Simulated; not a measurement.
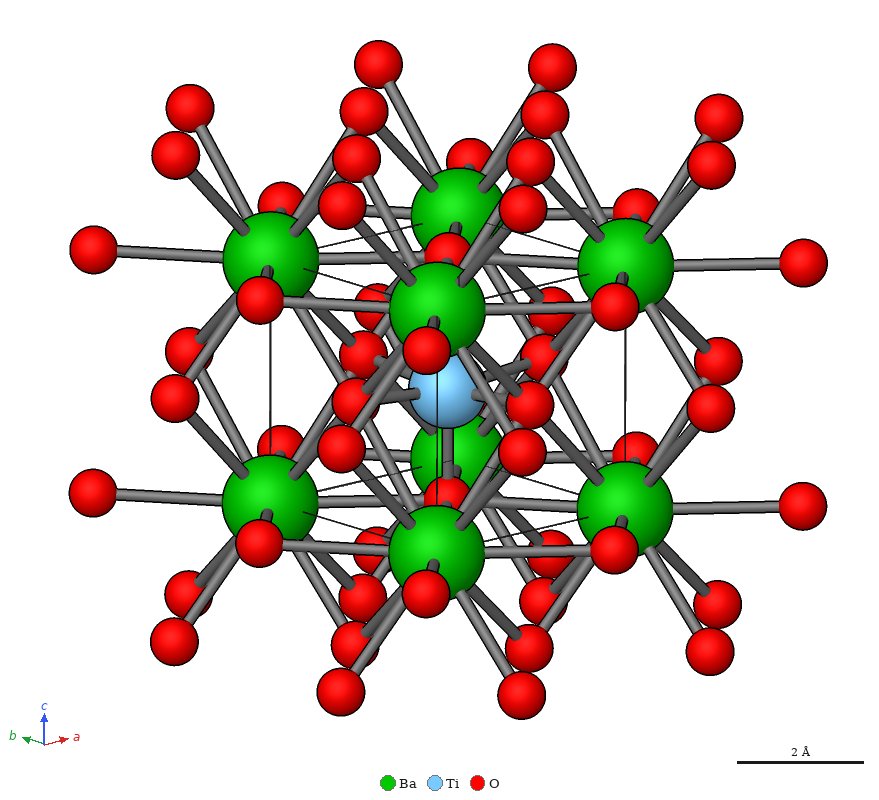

An orthographic ball-and-stick view of the structure, from a general direction. The simulation cell is drawn as a box. Some atoms of the next cells are drawn as well.

Input for the calculation:
```yaml
crystal:
  lattice:
    - [2.8399983144, 1.6396737913, 2.3313532688]
    - [-2.8399983144, 1.6396737913, 2.3313532688]
    - [0.0, -3.2793475827, 2.3313532687]
  atoms:
    - { symbol: Ba, position: [-0.0032057798, -0.0032057798, -0.0032057798] }
    - { symbol: Ti, position: [0.4833346617, 0.4833346617, 0.4833346617] }
    - { symbol: O, position: [0.5098255445, 0.5098255445, 0.0194200292] }
    - { symbol: O, position: [0.0194200292, 0.5098255445, 0.5098255445] }
    - { symbol: O, position: [0.5098255445, 0.0194200292, 0.5098255445] }
kpoints:
  mp_grid: { grid: [4, 4, 4] }
  band_path:
    path:
      - [0.0, 0.0, 0.0]
      - [0.5, 0.5, 0.5]
      - [0.503566118, 0.496433882, 0.5]
      - [0.5, -0.496433882, 0.496433882]
      - [0.5, 0.0, 0.0]
      - [0.498216941, -0.498216941, 0.0]
      - [0.501783059, 0.0, 0.498216941]
      - [-0.052083, 0.010417, 0.010417]
      - [0.0498216941, -0.0498216941, 0.0]
    npoints: 1
hamiltonian:
  xc: hse06
scf:
  occupations: { method: fixed }
  n_extra_bands: 5
output:
  forces: true
  stress: true
  eigenvalues: true
```
Run as:
```sh
dft run input.yaml --threads 4 --pin off --max-ram 7372MiB --backend cpu --events-out ev --progress --plain --runs-dir out
```

Method used: DFT, HSE06, plane waves, PAW. It ran with a basis cut at 420 eV, k-grid 4×4×4, no spin polarisation.

Q: Predict the gap.

A: An insulator at this level, with a gap of 3.96 eV, indirect; the smallest direct gap is 4.33 eV.

Q: Under what pressure is the structure?

A: The computed pressure is -2.0 GPa (stretched: it would shrink).

The cell started as a structure as deposited in the Crystallography Open Database. Earlier steps of the study may have refined or changed the cell and positions. An electronic-structure calculation with the program was run on it.

The HSE06 single point behind this (5 atoms in its input) took 46 s (wall time) on 4 threads of Arm Neoverse V2, with a peak memory of 1.3 GiB. The host was shared with other jobs. The program was a development build.
